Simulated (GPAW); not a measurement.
# LiO (P4/mmm) in GPAW: notebook

One crystal, LiO, is run at these levels: RPBE, PBE; tasks: single point.

All numbers are computed with GPAW 26.7.0; they aren't measurements. Logs are shortened: lines on timing, memory, paths and dates and some standing lists are left out, and cuts for length are marked. The log counts tension as positive stress, the text compression.

## Step 1: The crystal as given

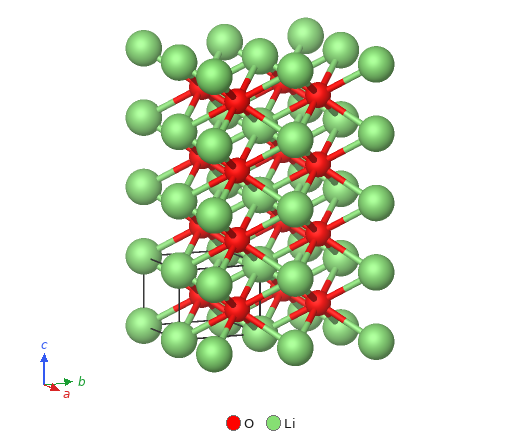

The structure, seen slightly off an axis (oxygen red, lithium green).

The cell comes from a database or a generator and needn't be the stable form of this composition.

## Step 2: Single point, RPBE

Input file run.py:

```python
from ase import Atoms
from ase.dft.bandgap import bandgap
from ase.io import write
from ase.units import GPa
from gpaw import GPAW, PW

atoms = Atoms(['O', 'Li'],
              cell=[[2.671606, 0.0, 0.0],
                    [0.0, 2.671606, 0.0],
                    [0.0, 0.0, 2.131882]],
              scaled_positions=[[0.5, 0.5, 0.5],
                                [0.0, 0.0, 0.0]],
              pbc=True)

calc = GPAW(mode=PW(800),
            xc='RPBE',
            kpts={'size': (10, 10, 12), 'gamma': True},
            occupations={'name': 'methfessel-paxton', 'order': 0, 'width': 0.1},
            nbands=11,
            convergence={'density': 1e-05, 'energy': 1e-05},
            maxiter=150,
            txt='gpaw.txt')
atoms.calc = calc
energy = atoms.get_potential_energy()
forces = atoms.get_forces()
stress = atoms.get_stress()
calc.write('gs.gpw')
write('result.traj', atoms)
print(f'Energy: {energy:.6f} eV')
print('Forces (eV/A):')
print(forces.round(4))
print('Stress (GPa):', (stress / GPa).round(3))
print('Fermi level:', round(calc.get_fermi_level(), 4), 'eV')
print(f'Gap: {bandgap(calc)[0]:.4f} eV, direct: {bandgap(calc, direct=True)[0]:.4f} eV')
```

Potentials or basis: the program's PAW data sets (release 1.2.1) made for this functional, pw.

Started as:

```bash
OMP_NUM_THREADS=1 python run.py
```

gpaw.txt:

```text
__  _  _
 | _ |_)|_||  |
 |__||  | ||/\| - 26.7.0

Input parameters:
  mode=PW(ecut=800.0),
  convergence={'density': 1e-05, 'energy': 1e-05},
  kpts=MonkhorstPack(size=(10, 10, 12), gamma=True),
  maxiter=150,
  nbands=11,
  occupations=Occupations(name='methfessel-paxton', order=0, width=0.1),
  xc=XC(name='RPBE')

Diagonalizing LCAO Hamiltonian
Converting LCAO to pw mode
   .------.
  /|      |
 * |  O   |
 | .------.
 |/      /
 Li-----*

Atoms  # Å, Bohr magnetons
|   | symbol |        x |        y |        z |    initial magnetic moments |
|---|--------|----------|----------|----------|-----------------------------|
| 0 |      O | 1.335803 | 1.335803 | 1.065941 | ( 0.0000,  0.0000,  0.0000) |
| 1 |     Li | 0.000000 | 0.000000 | 0.000000 | ( 0.0000,  0.0000,  0.0000) |

Unit cell  # Å
| periodic |        x |        y |        z |  lengths |    angles |
|----------|----------|----------|----------|----------|-----------|
|      yes | 2.671606 | 0.000000 | 0.000000 | 2.671606 | 90.000000 |
|      yes | 0.000000 | 2.671606 | 0.000000 | 2.671606 | 90.000000 |
|      yes | 0.000000 | 0.000000 | 2.131882 | 2.131882 | 90.000000 |

Number of symmetries: 16
Symmetry operations  # r_c * U_cc + t_c -> r_c
|    | kind |            matrix            |
|----|------|------------------------------|
|  0 |  E   |  1, 0, 0,  0, 1, 0,  0, 0, 1 |
|  1 |  σ   |  1, 0, 0,  0, 1, 0,  0, 0,-1 |
|  2 |  σ   |  1, 0, 0,  0,-1, 0,  0, 0, 1 |
|  3 |  C2  |  1, 0, 0,  0,-1, 0,  0, 0,-1 |
|  4 |  σ   |  0, 1, 0,  1, 0, 0,  0, 0, 1 |
|  5 |  C2  |  0, 1, 0,  1, 0, 0,  0, 0,-1 |
|  6 |  C4  |  0, 1, 0, -1, 0, 0,  0, 0, 1 |
|  7 |  S4  |  0, 1, 0, -1, 0, 0,  0, 0,-1 |
|  8 |  C4  |  0,-1, 0,  1, 0, 0,  0, 0, 1 |
|  9 |  S4  |  0,-1, 0,  1, 0, 0,  0, 0,-1 |
| 10 |  σ   |  0,-1, 0, -1, 0, 0,  0, 0, 1 |
| 11 |  C2  |  0,-1, 0, -1, 0, 0,  0, 0,-1 |
| 12 |  σ   | -1, 0, 0,  0, 1, 0,  0, 0, 1 |
| 13 |  C2  | -1, 0, 0,  0, 1, 0,  0, 0,-1 |
| 14 |  C2  | -1, 0, 0,  0,-1, 0,  0, 0, 1 |
| 15 |  i   | -1, 0, 0,  0,-1, 0,  0, 0,-1 |

BZ-sampling:
  Number of BZ points: 1200
  Number of IBZ points: 147

  Monkhorst-Pack size: [10, 10, 12]
  Monkhorst-Pack shift: [0.05, 0.05, 0.041666666666666664]

K-points  # in reciprocal-cell coordinates
|     |                                coordinates |     weight |
|-----|--------------------------------------------|------------|
|   0 | (  0.00000000,   0.00000000,  -0.00000000) | 0.00083333 |
|   1 | (  0.00000000,   0.00000000,   0.08333333) | 0.00166667 |
|   2 | (  0.00000000,   0.00000000,   0.16666667) | 0.00166667 |
|   3 | (  0.00000000,   0.00000000,   0.25000000) | 0.00166667 |
|   4 | (  0.00000000,   0.00000000,   0.33333333) | 0.00166667 |
|   5 | (  0.00000000,   0.00000000,   0.41666667) | 0.00166667 |
|   6 | (  0.00000000,   0.00000000,   0.50000000) | 0.00083333 |
|   7 | (  0.10000000,   0.00000000,  -0.00000000) | 0.00333333 |
|   8 | (  0.10000000,   0.00000000,   0.08333333) | 0.00666667 |
|   9 | (  0.10000000,   0.00000000,   0.16666667) | 0.00666667 |
| ... |                                            |            |
| 146 | (  0.50000000,   0.50000000,   0.50000000) | 0.00083333 |

Plane wave coefficients: 802
Cutoff: 800.0 eV

Spin-components: 1 (collinear spins)
Bands:           11
Projectors:      8
Spin-degeneracy: 2
Datatype:        complex128

Parallelization:
  kpt:    1
  domain: 1
  band:   1

Density:
  Valence electrons: 7.0
  Components: 1
  Grid points: [18 18 14]
  Charge: 0.0  # |e|

Potential:
  Grid points: [18 18 14]

species:
  O:
    name:    Oxygen
    Z:       8.0
    valence: 6
    core:    2
    charge:  0.0  # [|e|]
    compensation charges:
      type: gauss
      rc: 0.21  # [Å]
      lmax: 2
    cutoffs:
      filter: 1.17  # [Å]
      core: 0.83  # [Å]
    projectors
    | kind |    occ | energy [eV] | rcut [Å] |
    |------|--------|-------------|----------|
    |   2s |  2.000 |     -24.041 |    0.688 |
    |   2p |  4.000 |      -8.984 |    0.598 |
    |    s |        |       3.170 |    0.688 |
    |    p |        |      18.228 |    0.598 |
    |    d |        |       0.000 |    0.619 |

    Using partial waves for O as LCAO basis

  Li:
    name:    Lithium
    Z:       3.0
    valence: 1
    core:    2
    charge:  0.0  # [|e|]
    compensation charges:
      type: gauss
      rc: 0.33  # [Å]
      lmax: 2
    cutoffs:
      filter: 1.91  # [Å]
      core: 2.55  # [Å]
    projectors
    | kind |    occ | energy [eV] | rcut [Å] |
    |------|--------|-------------|----------|
    |   2s |  1.000 |      -2.901 |    1.058 |
    |   2p |  0.000 |      -1.114 |    1.058 |
    |    s |        |      24.311 |    1.058 |

    Using partial waves for Li as LCAO basis

Reference energy: -2246.628707  # eV

eigensolver:
  PPCG
  Converge bands: occupied
  niter=2

density mixing:
  MSR1-Mixer
  Pratt-step length: 0.05
  Maximum mixing coefficient: 0.75
  Old densities: 10
  SVD Regularization: 0.005
  Good broyden scale: 1.0
  Trust region scale: 1.0
  Backstep threshold: 4.0
  History deletion threshold: 6.0
  Fourier metric: weight=20.0, sigma=0.015

occupation numbers:
  Methfessel-Paxton:
    width: 0.1000  # eV
    order: 0

poisson solver:
  ecut: 6400.0  # eV

xc functional:
  name: RPBE with 2 nearest neighbor stencil

convergence criteria:
- Maximum integral of absolute [dens]ity change: 1e-05 electrons / valence electron
- Maximum [total energy] change in last 3 cyles: 1e-05 eV / valence electron
- Maximum integral of absolute [eigenst]ate change: 4e-08 eV^2 / valence electron
maximum number of iterations: 150

SCF iterations
|iter     | |      energy | eigst |  dens |
|---------|-|-------------|-------|-------|
|iter:   1| |   -8.748335 | -0.10 |       |
|iter:   2| |   -8.716798 | -3.06 | -0.99 |
|iter:   3| |   -8.563902 | -1.99 | -1.02 |
|iter:   4| |   -8.566194 | -3.66 | -1.77 |
|iter:   5| |   -8.566910 | -4.36 | -2.20 |
|iter:   6| |   -8.567028 | -5.25 | -2.67 |
|iter:   7| |   -8.567028 | -7.09 | -3.63 |
|iter:   8| |   -8.567028c| -7.50c| -4.05 |
|iter:   9| |   -8.567028c| -8.24c| -4.98 |
|iter:  10| |   -8.567028c| -8.68c| -5.57c|

Converged in 10 steps
Energy contributions relative to reference atoms: (reference = -2246.628707)

Energy contributions:
  Kinetic:          10.389919
  Coulomb:         -10.161454
  Zero:              0.236806
  External:          0.000000
  Xc:               -9.029585
  Entropy:          -0.005428
  Spinorbit:         0.000000
  ----------------------------
  Free energy:      -8.569742
  Extrapolated:     -8.567028

dipole moment: (-1.529301, -1.529301, -1.220348)  # |e|*Ang

Fermi level: 3.011
Eigenvalues  # (at kpt = [0.000, 0.000, -0.000])
| band index |      eig [eV] | occ [0-2] |
|------------|---------------|-----------|
|          0 |       -15.449 |     2.000 |
|          1 |         1.677 |     2.000 |
|          2 |         1.677 |     2.000 |
|          3 |         4.866 |     0.000 |
|          4 |        11.693 |     0.000 |
|          5 |        17.998 |     0.000 |
|          6 |        22.387 |     0.000 |
|          7 |        22.387 |     0.000 |
|          8 |        25.268 |     0.000 |
|          9 |        30.509 |     0.000 |
|         10 |        35.369 |     0.000 |

No gap
No difference between direct/indirect transitions

Forces  # eV/Ang
|        x |        y |       z |
|----------|----------|---------|
|  0.00000 |  0.00000 | 0.00000 |  # O    0
| -0.00000 | -0.00000 | 0.00000 |  # Li   1

Stress tensor  # eV/Ang^3
|         x |         y |        z |
|-----------|-----------|----------|
| -0.039188 |  0.000000 | 0.000000 |
|  0.000000 | -0.039188 | 0.000000 |
|  0.000000 |  0.000000 | 0.000570 |

# Writing to gs.gpw (mode='')
```

Wall time 23 s (1 thread of Arm Neoverse V1, shared host); peak memory 0.16 GiB.

Results:

```
Free energy            : -8.5697 eV
Pressure               : 4.2 GPa
Band gap on the k mesh : none (metal or under the smearing width)
```

Caveat: an odd number of electrons without spin polarisation forces a metal; a magnetic or distorted state may lie lower.

## Step 3: Single point, PBE

run.py: that of step 2 with these lines changed.

```diff
@@ -1,4 +1,3 @@
-from ase import Atoms
 from ase.dft.bandgap import bandgap
-from ase.io import write
+from ase.io import read, write
 from ase.units import GPa
@@ -6,12 +5,6 @@
 
-atoms = Atoms(['O', 'Li'],
-              cell=[[2.671606, 0.0, 0.0],
-                    [0.0, 2.671606, 0.0],
-                    [0.0, 0.0, 2.131882]],
-              scaled_positions=[[0.5, 0.5, 0.5],
-                                [0.0, 0.0, 0.0]],
-              pbc=True)
+atoms = read('LiO.xyz')
 
 calc = GPAW(mode=PW(800),
-            xc='RPBE',
+            xc='PBE',
             kpts={'size': (10, 10, 12), 'gamma': True},
```

Input file LiO.xyz:

```xyz
2
Lattice="2.6716060000 0.0000000000 0.0000000000 0.0000000000 2.6716060000 0.0000000000 0.0000000000 0.0000000000 2.1318820000" Properties=species:S:1:pos:R:3 pbc="T T T"
O      1.3358030000      1.3358030000      1.0659410000
Li     0.0000000000      0.0000000000      0.0000000000
```

Potentials or basis: GPAW PAW data sets (gpaw-data 1.2.1), pw.

Started as:

```bash
OMP_NUM_THREADS=1 python run.py
```

Run time: 23 s. Hardware: 1 thread of Arm Neoverse V1, shared host; peak memory 0.16 GiB.

Results (log left out):

```yaml
Free_energy: -9.1057 eV
Pressure: 0.0 GPa
Band_gap_on_the_k_mesh: none (metal or under the smearing width)
```

Stress tensor (GPa, compression positive):
```
 2.00  0.00  0.00
 0.00  2.00  0.00
 0.00  0.00 -4.02
```

Levels at points of the mesh, in eV from the Fermi level:
| k point | band 1 | band 2 | band 3 | band 4 | band 5 | band 6 |
| --- | --- | --- | --- | --- | --- | --- |
| (0.00, 0.00, 0.00) | -18.37 | -1.33 | -1.33 | 1.84 | 8.53 | 14.89 |
| (0.00, 0.00, 0.50) | -15.94 | -5.40 | 0.24 | 0.24 | 8.60 | 16.67 |
| (0.50, 0.00, 0.00) | -17.80 | -4.64 | -0.72 | 2.05 | 9.44 | 14.35 |
| (0.50, 0.00, 0.50) | -15.24 | -5.06 | -2.95 | 0.54 | 12.47 | 12.84 |
| (0.50, 0.50, 0.00) | -17.01 | -4.55 | -4.55 | 2.22 | 11.40 | 14.34 |
| (0.50, 0.50, 0.50) | -14.70 | -4.18 | -1.79 | -1.79 | 9.01 | 10.46 |

Caveat: an odd number of electrons without spin polarisation forces a metal; a magnetic or distorted state may lie lower.

## Step 4: Single point, PBE

run.py: that of step 3 with these lines changed.

```diff
@@ -1,3 +1,4 @@
+from ase import Atoms
 from ase.dft.bandgap import bandgap
-from ase.io import read, write
+from ase.io import write
 from ase.units import GPa
@@ -5,3 +6,9 @@
 
-atoms = read('LiO.xyz')
+atoms = Atoms(['O', 'Li'],
+              cell=[[2.671606, 0.0, 0.0],
+                    [0.0, 2.671606, 0.0],
+                    [0.0, 0.0, 2.131882]],
+              scaled_positions=[[0.5, 0.5, 0.5],
+                                [0.0, 0.0, 0.0]],
+              pbc=True)
 
@@ -10,3 +17,3 @@
             kpts={'size': (10, 10, 12), 'gamma': True},
-            occupations={'name': 'methfessel-paxton', 'order': 0, 'width': 0.1},
+            occupations={'name': 'methfessel-paxton', 'order': 0, 'width': 0.02},
             nbands=11,
```

Potentials or basis: GPAW PAW data sets (gpaw-data 1.2.1), pw.

Started as:

```bash
OMP_NUM_THREADS=1 python run.py
```

gpaw.txt:

```text
__  _  _
 | _ |_)|_||  |
 |__||  | ||/\| - 26.7.0

Input parameters:
  mode=PW(ecut=800.0),
  convergence={'density': 1e-05, 'energy': 1e-05},
  kpts=MonkhorstPack(size=(10, 10, 12), gamma=True),
  maxiter=150,
  nbands=11,
  occupations=Occupations(name='methfessel-paxton', order=0, width=0.02),
  xc=XC(name='PBE')

Diagonalizing LCAO Hamiltonian
Converting LCAO to pw mode
   .------.
  /|      |
 * |  O   |
 | .------.
 |/      /
 Li-----*

Atoms  # Å, Bohr magnetons
|   | symbol |        x |        y |        z |    initial magnetic moments |
|---|--------|----------|----------|----------|-----------------------------|
| 0 |      O | 1.335803 | 1.335803 | 1.065941 | ( 0.0000,  0.0000,  0.0000) |
| 1 |     Li | 0.000000 | 0.000000 | 0.000000 | ( 0.0000,  0.0000,  0.0000) |

Unit cell  # Å
| periodic |        x |        y |        z |  lengths |    angles |
|----------|----------|----------|----------|----------|-----------|
|      yes | 2.671606 | 0.000000 | 0.000000 | 2.671606 | 90.000000 |
|      yes | 0.000000 | 2.671606 | 0.000000 | 2.671606 | 90.000000 |
|      yes | 0.000000 | 0.000000 | 2.131882 | 2.131882 | 90.000000 |

Number of symmetries: 16
Symmetry operations  # r_c * U_cc + t_c -> r_c
|    | kind |            matrix            |
|----|------|------------------------------|
|  0 |  E   |  1, 0, 0,  0, 1, 0,  0, 0, 1 |
|  1 |  σ   |  1, 0, 0,  0, 1, 0,  0, 0,-1 |
|  2 |  σ   |  1, 0, 0,  0,-1, 0,  0, 0, 1 |
|  3 |  C2  |  1, 0, 0,  0,-1, 0,  0, 0,-1 |
[... 129 lines left out ...]

poisson solver:
  ecut: 6400.0  # eV

xc functional:
  name: PBE with 2 nearest neighbor stencil

convergence criteria:
- Maximum integral of absolute [dens]ity change: 1e-05 electrons / valence electron
- Maximum [total energy] change in last 3 cyles: 1e-05 eV / valence electron
- Maximum integral of absolute [eigenst]ate change: 4e-08 eV^2 / valence electron
maximum number of iterations: 150

SCF iterations
|iter     | |      energy | eigst |  dens |
|---------|-|-------------|-------|-------|
|iter:   1| |   -9.267988 | -0.10 |       |
|iter:   2| |   -9.240237 | -3.07 | -1.00 |
|iter:   3| |   -9.101168 | -2.04 | -1.03 |
|iter:   4| |   -9.102607 | -3.92 | -1.83 |
|iter:   5| |   -9.103051 | -4.47 | -2.23 |
|iter:   6| |   -9.103063 | -6.00 | -2.94 |
|iter:   7| |   -9.103064c| -7.53c| -3.73 |
|iter:   8| |   -9.103064c| -8.37c| -4.19 |
|iter:   9| |   -9.103064c| -8.64c| -5.20c|

Converged in 9 steps
Energy contributions relative to reference atoms: (reference = -2243.640121)

Energy contributions:
  Kinetic:          10.033217
  Coulomb:          -9.930957
  Zero:              0.228833
  External:          0.000000
  Xc:               -9.434039
  Entropy:          -0.000236
  Spinorbit:         0.000000
  ----------------------------
  Free energy:      -9.103182
  Extrapolated:     -9.103064

dipole moment: (-1.529673, -1.529673, -1.220645)  # |e|*Ang

Fermi level: 2.857
Eigenvalues  # (at kpt = [0.000, 0.000, -0.000])
| band index |      eig [eV] | occ [0-2] |
|------------|---------------|-----------|
|          0 |       -15.530 |     2.000 |
|          1 |         1.503 |     2.000 |
|          2 |         1.503 |     2.000 |
|          3 |         4.675 |     0.000 |
|          4 |        11.371 |     0.000 |
|          5 |        17.723 |     0.000 |
|          6 |        21.920 |     0.000 |
|          7 |        21.920 |     0.000 |
|          8 |        25.042 |     0.000 |
|          9 |        30.013 |     0.000 |
|         10 |        35.181 |     0.000 |

No gap
No difference between direct/indirect transitions

Forces  # eV/Ang
|        x |       y |       z |
|----------|---------|---------|
| -0.00000 | 0.00000 | 0.00000 |  # O    0
|  0.00000 | 0.00000 | 0.00000 |  # Li   1

Stress tensor  # eV/Ang^3
|         x |         y |        z |
|-----------|-----------|----------|
| -0.011537 |  0.000000 | 0.000000 |
|  0.000000 | -0.011537 | 0.000000 |
|  0.000000 |  0.000000 | 0.023515 |

# Writing to gs.gpw (mode='')
```

Wall time 22 s (1 thread of Arm Neoverse V1, shared host); peak memory 0.16 GiB.

Results:

* Free energy: -9.1032 eV
* Pressure: 0.0 GPa
* Band gap on the k mesh: none (metal or under the smearing width)

Levels at points of the mesh, in eV from the Fermi level:
```csv
k point,band 1,band 2,band 3,band 4,band 5,band 6,band 7
"(0.00, 0.00, 0.00)",-18.39,-1.35,-1.35,1.82,8.51,14.87,19.06
"(0.00, 0.00, 0.50)",-15.96,-5.41,0.22,0.22,8.58,16.65,18.64
"(0.50, 0.00, 0.00)",-17.82,-4.66,-0.74,2.04,9.42,14.33,15.92
"(0.50, 0.00, 0.50)",-15.26,-5.08,-2.97,0.52,12.45,12.82,15.35
"(0.50, 0.50, 0.00)",-17.03,-4.57,-4.57,2.20,11.38,14.32,14.32
"(0.50, 0.50, 0.50)",-14.71,-4.20,-1.81,-1.81,8.99,10.44,10.44
```

Caveat: an odd number of electrons without spin polarisation forces a metal; a magnetic or distorted state may lie lower.

## Step 5: Overview

```tsv
level	potentials or basis	smearing	gap on the mesh (eV)	pressure (GPa)
RPBE	the program's PAW data sets (release 1.2.1) made for this functional, pw	gaussian 0.1 eV	none	4.2
PBE	GPAW PAW data sets (gpaw-data 1.2.1), pw	gaussian 0.1 eV	none	0.0
PBE	GPAW PAW data sets (gpaw-data 1.2.1), pw	gaussian 0.02 eV	none	0.0
```

Alike in all rows: task single point; no spin polarisation; cell as given; k mesh 10 × 10 × 12; cutoff (eV) 800.

Caveats: an odd number of electrons without spin polarisation forces a metal; a magnetic or distorted state may lie lower.

Total energies depend on the potentials used, so only differences within one code and one set of settings carry meaning.
